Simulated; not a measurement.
**Al$_{2}$Cu: density, localisation and related maps**

The calculation's input:

```
crystal:
  lattice:
    - [0.0, -4.0841721958, 0.0]
    - [0.0, 0.0, -2.8463947559]
    - [12.1025165873, 0.0, 0.0]
  atoms:
    - { symbol: Al, position: [0.0, 0.5, 0.0843493031] }
    - { symbol: Al, position: [0.0, 0.5, 0.4218140086] }
    - { symbol: Al, position: [0.0, 0.5, 0.7592787141] }
    - { symbol: Al, position: [0.5, 0.5, 0.9280110668] }
    - { symbol: Al, position: [0.5, 0.5, 0.2530816559] }
    - { symbol: Al, position: [0.5, 0.5, 0.5905463614] }
    - { symbol: Cu, position: [1.0, 0.0, 0.2530816559] }
    - { symbol: Cu, position: [1.0, 0.0, 0.5905463614] }
    - { symbol: Cu, position: [1.0, 0.0, 0.9280110668] }
basis:
  ecutwfc: 420
kpoints:
  mp_grid: { grid: [11, 16, 4] }
hamiltonian:
  xc: pbesol
scf:
  occupations: { method: gaussian, width: 0.15 }
output:
  forces: true
  stress: true
  eigenvalues: true
  write_density: true
  write_potential: true
  elf: true
  volumetric_format: npy
```

Launched as:

```sh
dft run input.yaml --threads 2 --pin off --max-ram 5120MiB --backend cpu --events-out ev --progress --plain --runs-dir out
```

Below, planes, directions and counts refer to the conventional cell (a = 2.85 Å, b = 4.08 Å, c = 12.10 Å, α = 90.00°, β = 90.00°, γ = 90.00°).

Space group Pmm2; a cell that goes back to a database of computed crystals (as listed there, or changed since), not necessarily the ambient phase; not relaxed (largest force 1.0 eV/Å); computed without spin polarisation.

Theory: DFT PBEsol, scalar-relativistic, plane waves, PAW.

The density is the valence pseudo-density of a PAW calculation; it isn't the true density close to the nuclei.

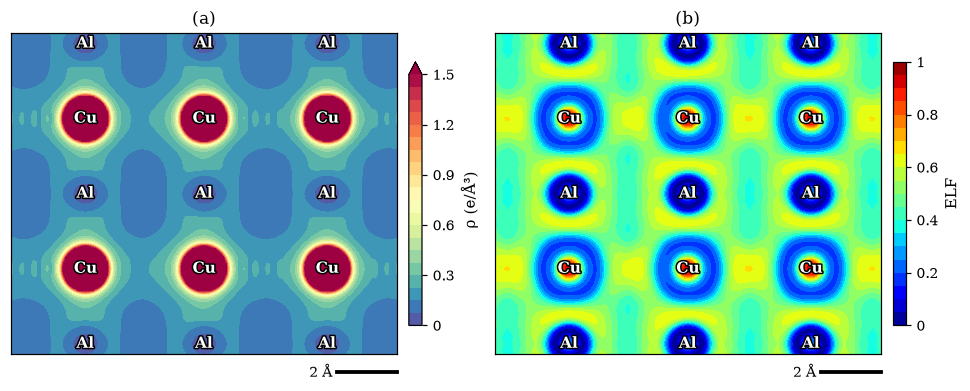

Figure 1. (a) valence charge density (pseudo); (b) electron localisation function on the (11̄0) plane of the conventional cell.

**What do the fields say about this system?**

The plane passes through Al and Cu nuclei.
Al–Cu (2.49 Å): ρ is about 0.31 e/Å³ halfway; the ELF peaks at about 0.60 between the atoms.
Between the atoms the lowest density in this plane is 0.08 e/Å³.
The features right at Cu lie inside the PAW spheres, where the map follows smoothed inner orbitals and isn't to be read closely.

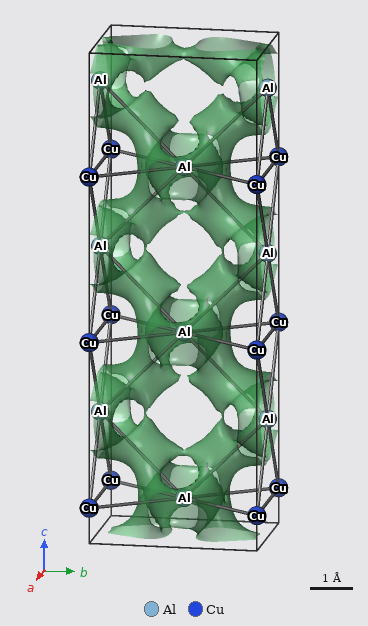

Figure 2. Isosurface of the ELF at 0.55 (green), seen slightly off an axis. Only the valence region is drawn (cores and ρ < 0.01 e/Å³ removed). Sticks mark near contacts.

**What do the ELF domains correspond to?**

The ELF exceeds this value in one network that runs through the whole crystal, counted in one cell of 9 atoms. Regions shared between cells count once. Along the contacts the grid gives the following. Al–Cu (2.37 Å): the ELF peaks at about 0.60 between the atoms. Al–Al (2.78 Å): the ELF peaks at about 0.70 between the atoms.

**Does the calculation give a band gap?**

It is metallic or semimetallic at this level of theory: no gap opens.

Cost: the PBEsol single point behind this (9 atoms in its input) took 52 s (wall time) on 2 threads of Intel Xeon at 2.7 GHz, with a peak memory of 0.94 GiB. The host was shared, and the program was a development build.
